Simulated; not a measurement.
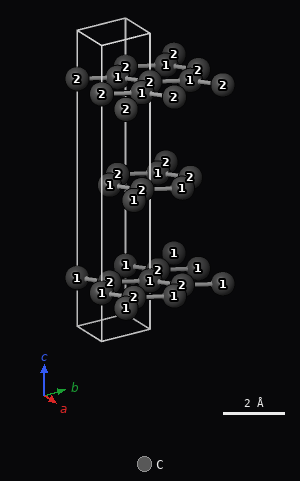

A scan of a crystal of C (R-3m): the cell is strained equally along x and y and separately along z, with the atoms kept at their fractional coordinates. x, y and z are the Cartesian axes of the input. The picture shows the reference cell. The picture is a ball-and-stick view of the conventional cell (3 times the calculation's cell), repeated 2 × 2 × 1 with one cell outlined, seen slightly off an axis. Lengths and directions refer to the drawn axes.

Theory: DFT LDA, scalar-relativistic, plane waves, PAW. Settings: plane-wave cutoff 420 eV; k-point mesh 12 × 12 × 12; occupations gaussian; smearing width 0.05 eV; no spin polarisation. Energies (free energies at the smearing named) are counted from the cell as listed in its source, which wasn't relaxed.

```
C
1.0
     1.22803    0.70900    3.34701
    -1.22803    0.70900    3.34701
     0.00000   -1.41800    3.34701
C
2
Direct
  0.16400 0.16400 0.16400
  0.83600 0.83600 0.83600
```

Question: What energies does the calculation give on a grid with rows −0.050, −0.025, 0.000, 0.025, 0.050 and columns −0.050, −0.025, 0.000, 0.025, 0.050 (strain along x and y; strain along z)?

Answer: Rows: strain along x and y; columns: strain along z; values in meV/atom.

|  | −0.050 | −0.025 | 0.000 | 0.025 | 0.050 |
| --- | --- | --- | --- | --- | --- |
| −0.050 | 162.1 | 162.1 | 163.2 | 165.2 | 167.6 |
| −0.025 | 29.3 | 29.0 | 29.9 | 31.8 | 34.1 |
| 0.000 | −0.2 | −0.8 | 0.0 | 1.7 | 4.0 |
| 0.025 | 55.9 | 55.0 | 55.6 | 57.2 | 59.3 |
| 0.050 | 182.1 | 181.1 | 181.5 | 183.0 | 185.0 |

In pairs of (strain along x and y; strain along z): the lowest computed point lies at (0.000, −0.025) (−0.8 meV/atom), the highest at (0.050, 0.050) (185.0 meV/atom).  Over the ranges scanned the energy rises more along the first axis, the in-plane strain. The pressure runs from −38.0 GPa at (0.050, −0.050) to 52.0 GPa at (−0.050, −0.050).

As a map, interpolated between the computed points (dots):

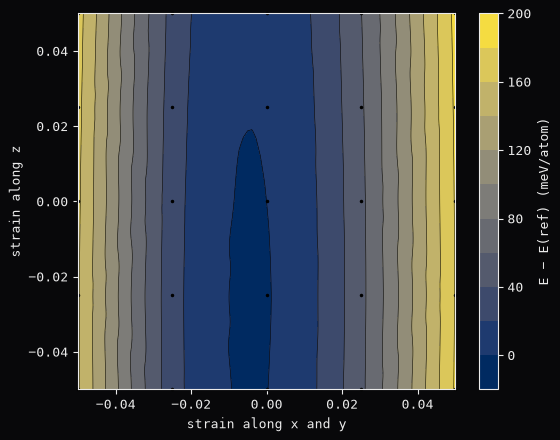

Limits of the set-up: without a dispersion correction the spacing of layers or molecules that only dispersion holds together is unreliable.

Cost: 25 of the runs behind this (LDA single point; inputs of 2 atoms) took 1.6 to 4.7 s of wall time each (median 3.1 s), on one thread of Intel Xeon at 2.5 GHz (Skylake/Cascade Lake) or Intel Xeon at 2.7 GHz. Launch command: `dft run input.yaml --threads 1 --pin off --max-ram 2560MiB --backend cpu --events-out ev --progress --plain --runs-dir out`. The hosts were shared, and the program was a development build.
